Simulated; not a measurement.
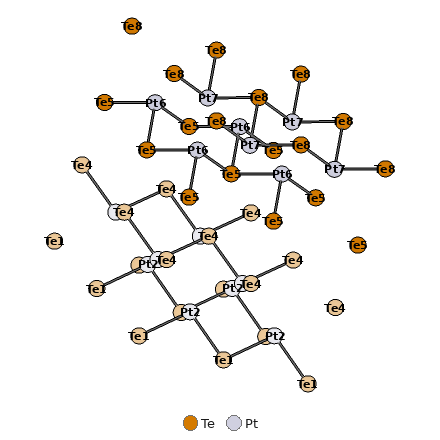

The system is a bilayer of two TePt sheets, the upper one turned by 180 degrees about the normal (8 atoms in the cell); the picture shows the structure at the first grid point; the lower layer is drawn fainter. The upper layer of a bilayer is slid over the lower one; relaxed at each slide: the heights of all atoms; the origin of the map has Te5 above Te4. Places are given modulo a cell vector. The map is drawn in real space over the plane of the slide. The scan uses a 6 × 6 grid; 7 points were computed and 29 follow by symmetry. Energies: mJ/m², counted from the lowest grid point. Theory: DFT PBE+D3(BJ), scalar-relativistic, plane waves, PAW. Settings: cutoff 420 eV, k-mesh 9×9×1, gaussian smearing 0.1 eV, no spin polarisation.

Its coordinates:

```yaml
crystal:
  lattice:
    - [3.94260, 0.00000, 0.00000]
    - [-1.97130, 3.41439, 0.00000]
    - [0.00000, 0.00000, 25.57232]
  atoms:
    - { symbol: Te, position: [0.00000, 0.00000, 0.17597] }
    - { symbol: Pt, position: [0.66666, 0.33332, 0.22586] }
    - { symbol: Pt, position: [0.33334, 0.66668, 0.28449] }
    - { symbol: Te, position: [0.00000, 0.00000, 0.33286] }
    - { symbol: Te, position: [0.00000, 0.00000, 0.46108] }
    - { symbol: Pt, position: [0.33334, 0.66668, 0.50945] }
    - { symbol: Pt, position: [0.66666, 0.33332, 0.56808] }
    - { symbol: Te, position: [0.00000, 0.00000, 0.61796] }
```

Range: slide of the upper layer along the first cell vector from 0.000 to 0.833; slide of the upper layer along the second cell vector from 0.000 to 0.833.

What landscape does the calculation give?

The lowest grid point is at (2/6, 4/6) of the cell vectors; the map holds 2 wells of about this depth. The highest grid point, (0/6, 0/6) of the cell vectors, lies 192 mJ/m² above the lowest. On the interpolated surface the easiest way out of the lowest well to a well of about the same depth near (4/6, 2/6) of the cell vectors passes a barrier of about 17 mJ/m². Facing atoms of the upper layer at the lowest point: Te above Pt of a deeper plane, the Pt behind them above Pt; at the highest: Te above Te, the Pt behind them above Pt. The relaxed distance between the facing planes is 2.85 Å at the lowest and 3.28 Å at the highest point.

```
second ↓, first →  0/6  1/6  2/6  3/6  4/6  5/6
              5/6  160  102   23   23  102  160
              4/6   77   23    0   23   77  102
              3/6   17   23   23   17   23   23
              2/6   77  102   77   23    0   23
              1/6  160  160  102   23   23  102
              0/6  192  160   77   17   77  160
```

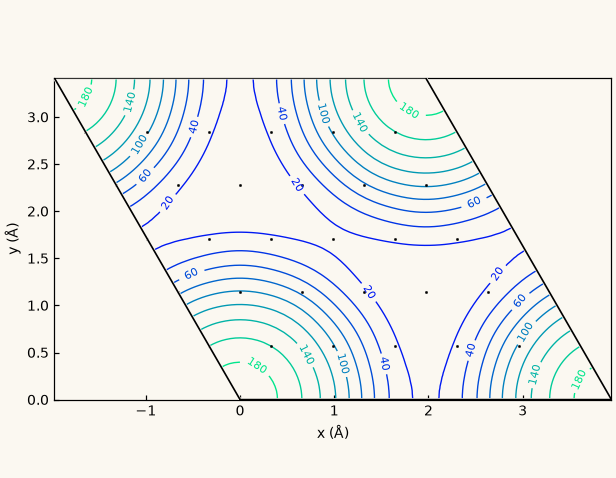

The picture shows contour lines labelled in mJ/m², dots at the grid points, the outline of one cell of the plane. Between grid points the surface is interpolated.

Each point was launched as `dft run input.yaml --threads 1 --pin off --max-ram 3072MiB --backend cpu --events-out ev --progress --plain --runs-dir out`. The whole map (7 points run) took 73 min on 1 thread of Arm Neoverse V1, on a shared host.

PAW datasets: the set soft_1.
